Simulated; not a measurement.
System: Hf, space group Fm-3m (No. 225).

Structure:
```xyz
1
Lattice="0.0000 2.2200 2.2200 2.2200 0.0000 2.2200 2.2200 2.2200 0.0000" Properties=species:S:1:pos:R:3 pbc="T T T"
Hf    0.0000    0.0000    0.0000
```

Method: deformation of a crystal at fixed volume, lengths along the axis scaled against those across it, fractional coordinates fixed, by plane-wave density functional theory with PAW datasets, free energies less that of the undisturbed cell, pressure positive in compression; scalar-relativistic. Level: LDA, no spin polarisation.

```csv
setting,value
wave cutoff,420 eV
k mesh,20×20×20
occupations,Gaussian
smearing width,0.15 eV
k shift,"(0, 0, 0) (mesh steps)"
start,as given
path,tetragonal
axis direction,"(0, 0, 1) (Cartesian unit vector)"
```

What does the calculation give for the energy change and pressure against relative axial ratio? The relative axial ratio takes the values 0.707, 0.850, 1.000, 1.200, 1.414.

The energy change is 93 meV/atom at relative axial ratio 0.707 and 255 meV/atom at 1.414; the lowest computed point is at relative axial ratio 1.000 (0 meV/atom), and no other minimum shows. The pressure goes from −7.013 GPa at relative axial ratio 0.707 to −5.829 GPa at 1.414, not monotonically, with a high of −5.663 GPa at 1.000.

```
axial ratio relative to the start  energy change (meV/atom)  pressure (GPa)
                            0.707                        93          -7.013
                            0.850                        48          -5.932
                            1.000                         0          -5.663
                            1.200                        74          -6.063
                            1.414                       255          -5.829
```

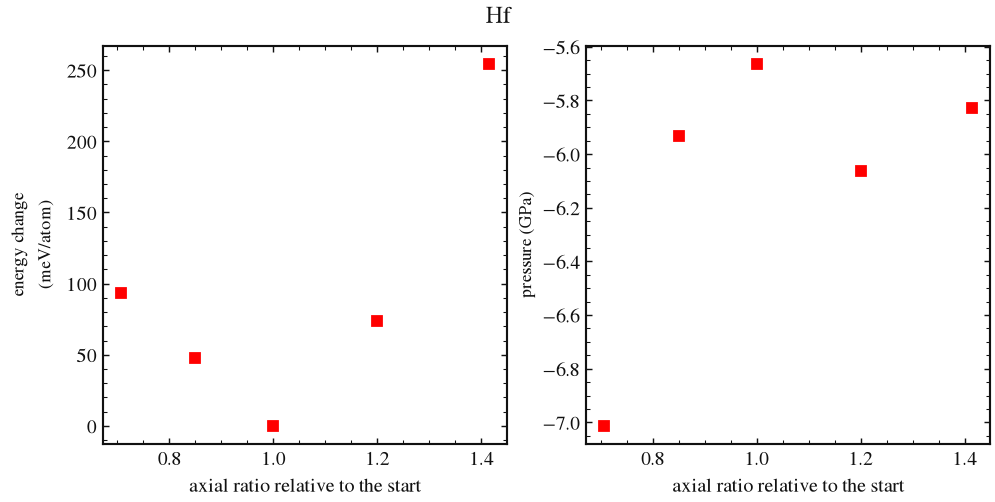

Note: reference crystal is not relaxed.

Timing: 5 of the runs behind this (LDA single point) took 3.9 to 11 s of wall time each (median 11 s), on one thread (processor not recorded). The program was a development build.
